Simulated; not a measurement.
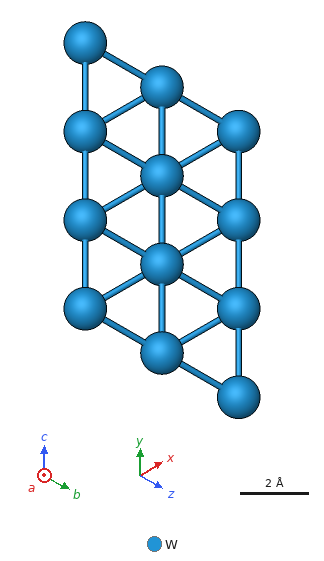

Energy scan for crystalline W (Im-3m), in which the cell is strained equally along x and y and separately along z, with the atoms kept at their fractional coordinates. x, y and z are the Cartesian axes of the input. The picture shows the reference cell. A ball-and-stick model of the cell of the calculation, repeated 2 × 2 × 3 with one cell outlined, seen along the a axis.

The calculation used an electronic-structure code, DFT PBE, scalar-relativistic, plane waves, PAW. (plane-wave cutoff 420 eV; k-point mesh 20 × 20 × 20; occupations gaussian; smearing width 0.15 eV; no spin polarisation). Energies (free energies at the smearing named) are counted from the cell as listed in its source, which wasn't relaxed.

The input:
```yaml
crystal:
  lattice:
    - [-1.5973, 1.5973, 1.5973]
    - [1.5973, -1.5973, 1.5973]
    - [1.5973, 1.5973, -1.5973]
  atoms:
    - { symbol: W, position: [0.0, 0.0, 0.0] }
basis:
  ecutwfc: 420
kpoints:
  mp_grid: { grid: [20, 20, 20] }
hamiltonian:
  xc: pbe
scf:
  occupations: { method: gaussian, width: 0.15 }
output:
  forces: true
  stress: true
  eigenvalues: true
  write_density: true
  write_potential: true
  elf: true
  volumetric_format: npy
```

Launched with:
```bash
dft run input.yaml --threads 1 --pin off --max-ram 2560MiB --backend cpu --events-out ev --progress --plain --runs-dir out
```

> Give the energy at each point on a grid with rows −0.050, −0.025, 0.000, 0.025, 0.050 and columns −0.050, −0.025, 0.000, 0.025, 0.050 (strain along x and y; strain along z).

Rows: strain along x and y; columns: strain along z; values in meV/atom.

```
        −0.050  −0.025  0.000  0.025  0.050
−0.050     348     237    169    136    132
−0.025     144      68     32     30     56
 0.000      57       9      0     23     73
 0.025      64      43     57    101    170
 0.050     147     151    186    248    333
```

In pairs of (strain along x and y; strain along z): the lowest computed point lies at (0.000, 0.000) (0 meV/atom), the highest at (−0.050, −0.050) (348 meV/atom). The valley is tilted: raising the in-plane strain is made harder by raising the strain along z. Over the ranges scanned the energy rises more along the first axis, the in-plane strain. The pressure runs from −34.0 GPa at (0.050, 0.050) to 58.5 GPa at (−0.050, −0.050).

As a map, interpolated between the computed points (dots):

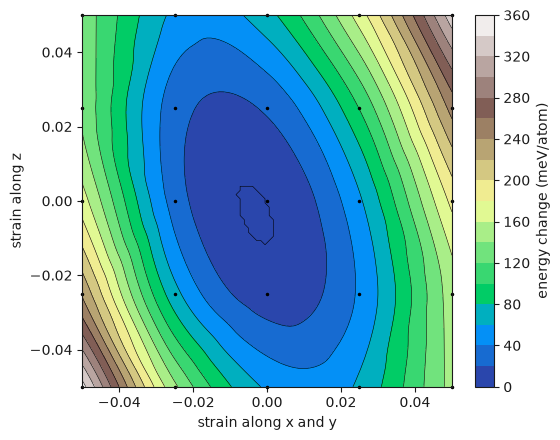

Cost: 24 of the runs behind this (PBE single point) took 2.5 to 8.6 s of wall time each (median 6.2 s), on one thread of Arm Neoverse V1 or Arm Neoverse V2. The hosts were shared, so the times are rough. The program was a development build.
